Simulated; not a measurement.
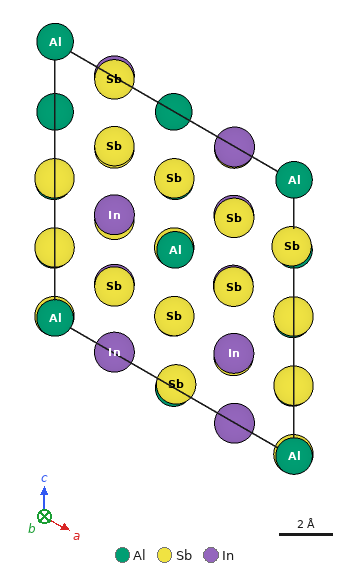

A defect cell of composition Al$_{8}$In$_{7}$Sb$_{17}$ (cell charge +2), before the relaxation. The picture is a spheres-only view of the cell of the calculation, seen along the b axis.

Case: Sb on a In site (c), charge +2, atoms relaxed at the host's cell.

These are results of DFT PBE, scalar-relativistic, plane waves, PAW, not measurements.

Input file:
```yaml
crystal:
  lattice:
    - [0.0, 9.0766373466, -6.4307108735]
    - [-9.0766373466, 0.0, 6.4307108735]
    - [9.0766373466, 0.0, 6.4307108735]
  atoms:
    - { symbol: Al, position: [-0.0040544998, 0.4976362651, 0.4958488199] }
    - { symbol: Al, position: [0.4982125548, 0.2483092352, 0.2523637349] }
    - { symbol: Al, position: [-0.0040544998, 0.7458488199, 0.2476362651] }
    - { symbol: Al, position: [0.0017874452, 0.2541511801, 0.7500966804] }
    - { symbol: Al, position: [0.5040544998, -9.66804e-05, 0.5016907648] }
    - { symbol: Al, position: [0.4982125548, 0.5023637349, -0.0016907648] }
    - { symbol: Al, position: [0.0017874452, 9.66804e-05, 0.0041511801] }
    - { symbol: Al, position: [0.5040544998, 0.7516907648, 0.7499033196] }
    - { symbol: Sb, position: [0.25, 0.0, 0.75] }
    - { symbol: In, position: [0.7473176482, 0.7456207095, 0.4956207095] }
    - { symbol: In, position: [0.25, 0.2543792905, 0.5016969388] }
    - { symbol: In, position: [0.25, 0.7516969388, 0.0043792905] }
    - { symbol: In, position: [0.75, 0.5, 0.75] }
    - { symbol: In, position: [0.75, 0.0, 0.25] }
    - { symbol: In, position: [0.25, 0.5, 0.25] }
    - { symbol: In, position: [0.7526823518, 0.2483030612, -0.0016969388] }
    - { symbol: Sb, position: [0.25, 0.7332085435, 0.7414648388] }
    - { symbol: Sb, position: [0.7487965641, 0.489855968, 0.4906330588] }
    - { symbol: Sb, position: [0.25, 0.9914648388, 0.4832085435] }
    - { symbol: Sb, position: [0.25, 0.4920843853, 0.9917304454] }
    - { symbol: Sb, position: [0.7512034359, 0.2418364947, 0.7410594039] }
    - { symbol: Sb, position: [0.7487965641, 0.7406330588, 0.239855968] }
    - { symbol: Sb, position: [0.25, 0.2417304454, 0.2420843853] }
    - { symbol: Sb, position: [0.7512034359, 0.9910594039, 0.9918364947] }
    - { symbol: Sb, position: [-0.0082562953, 0.0085351612, 0.7585351612] }
    - { symbol: Sb, position: [0.5003539398, 0.7582695546, 0.5082695546] }
    - { symbol: Sb, position: [-0.0007770908, 0.2593669412, 0.5081635053] }
    - { symbol: Sb, position: [-0.0007770908, 0.7581635053, 0.0093669412] }
    - { symbol: Sb, position: [0.5007770908, 0.510144032, 0.7589405961] }
    - { symbol: Sb, position: [0.5007770908, 0.0089405961, 0.260144032] }
    - { symbol: Sb, position: [-0.0003539398, 0.5079156147, 0.2579156147] }
    - { symbol: Sb, position: [0.5082562953, 0.2667914565, 0.0167914565] }
  host:
    lattice:
      - [4.5383186733, 0.0, 0.0]
      - [0.0, 4.5383186733, 0.0]
      - [0.0, 0.0, 6.4307108735]
    atoms:
      - { symbol: Al, position: [0.0, 0.0, 0.0] }
      - { symbol: In, position: [0.5, 0.5, 0.5] }
      - { symbol: Sb, position: [0.0, 0.5, 0.2323865338] }
      - { symbol: Sb, position: [0.5, 0.0, 0.7676134662] }
total_charge: 2
basis:
  ecutwfc: 420
  xc_grid: 2
kpoints:
  mp_grid: { grid: [3, 3, 3], shift: [0.0, 0.0, 0.0] }
hamiltonian:
  xc: pbe
scf:
  occupations: { method: gaussian, width: 0.02 }
output:
  forces: true
  stress: false
  eigenvalues: true
  charged_corrections:
    defect_position: [0.25, 0.0, 0.75]
    epsilon: [[18.0148, 0.0, 0.0], [0.0, 18.0148, 0.0], [0.0, 0.0, 16.9512]]
  write_density: true
  write_potential: true
  elf: true
  volumetric_format: npy
relax:
  adjacent_minimum: "off"
  f_tol: 0.025
  max_steps: 45
```

Launched with:
```bash
dft run input.yaml --threads 4 --pin off --max-ram 10240MiB --backend cpu --events-out ev --progress --plain --runs-dir out
```

What does the optimiser find from here?

The largest moves, 0.044 Å, are those of Sb17, Sb19, Sb25 and Sb32. Sb25 goes along [1 −1 −1]. Largest moves by element: Sb 0.044 Å, In 0.027 Å, Al 0.026 Å. The lattice vectors keep their values. Among the contacts that change: Sb9–Sb17 2.938 → 2.898 Å, Al1–Sb17 2.731 → 2.759 Å, In10–Sb25 2.863 → 2.879 Å, In10–Sb18 2.833 → 2.824 Å. Over 2 accepted moves (3 points after the start) the energy falls by 38.7 meV per cell of the calculation. The largest force component goes from 0.22 to 0.019 eV/Å. 1 step only repeated the SCF at the same geometry.

Step by step:

| step | E − E(0), meV/atom | largest force component, eV/Å | note |
| --- | --- | --- | --- |
| 0 | 0.00 | 0.2239 |  |
| 1 | -0.23 | 0.2097 |  |
| 2 | -1.21 | 0.0190 |  |
| 3 | -1.21 | 0.0189 | same geometry, SCF repeated |

Limits of the set-up: the cell is charged, on a uniform background, and energies carry no finite-size correction.

The PBE relaxation behind this (32 atoms in its input) took 14 min of wall time on 4 threads of AMD EPYC (Zen 3), with a peak memory of 4.6 GiB. The machine was shared, and the program was a development build.
